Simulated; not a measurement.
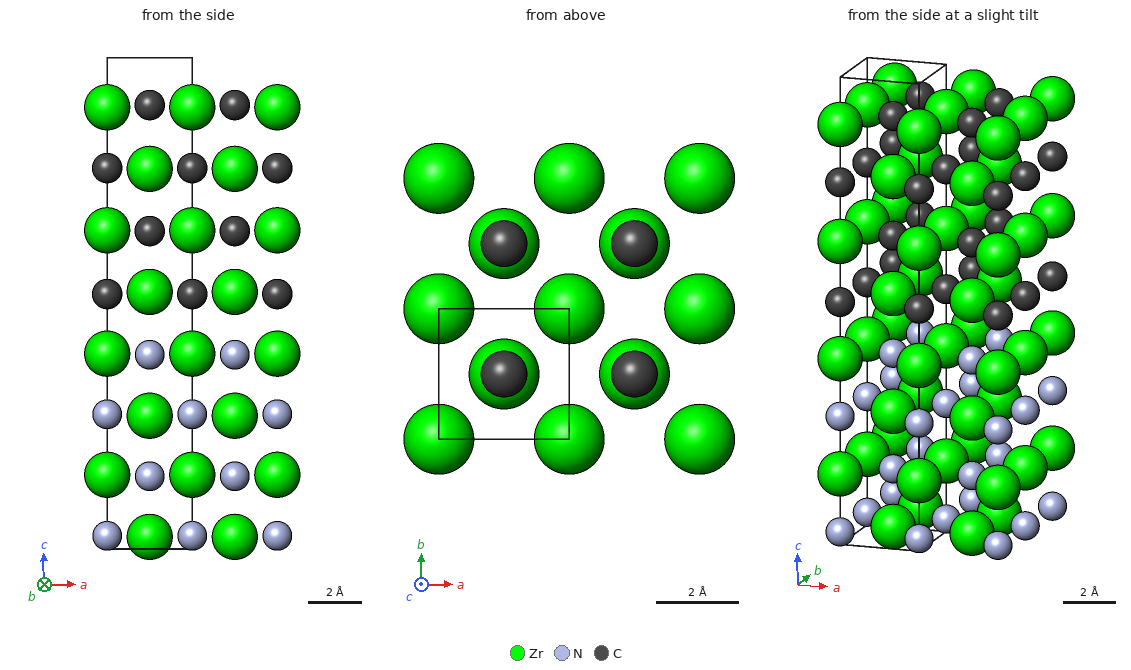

A spheres-only picture of a periodic stack of two materials, seen from the side, from above and from the side at a slight tilt; the box is the simulation cell in a reduced setting, and 2×2 cells are drawn in the plane (a layer on the cell's face shows at both ends).

Q: State the materials and surface orientations.

A: ZrN (1 0 0) (Fm-3m, 8 atoms) and ZrC (1 0 0) (Fm-3m, 8 atoms).

Q: Give the in-plane cell and the period of the stack.

A: The in-plane vectors are 3.22 and 3.22 Å long, those of ZrN, to which ZrC is strained; the stack repeats after 18.6 Å.

The atoms and the stacking vector were relaxed with the program, DFT PBEsol, scalar-relativistic, plane waves, PAW, the in-plane cell held. The two parents, named as they started, are listed structures, not always the stable forms, and thin layers can change their stacking on relaxation.

The PBEsol cell relaxation behind this (16 atoms in its input) took 8.1 min (wall time) on 2 threads of Arm Neoverse N1, with a peak memory of 1.1 GiB. The host was shared with other jobs. The program was a development build.
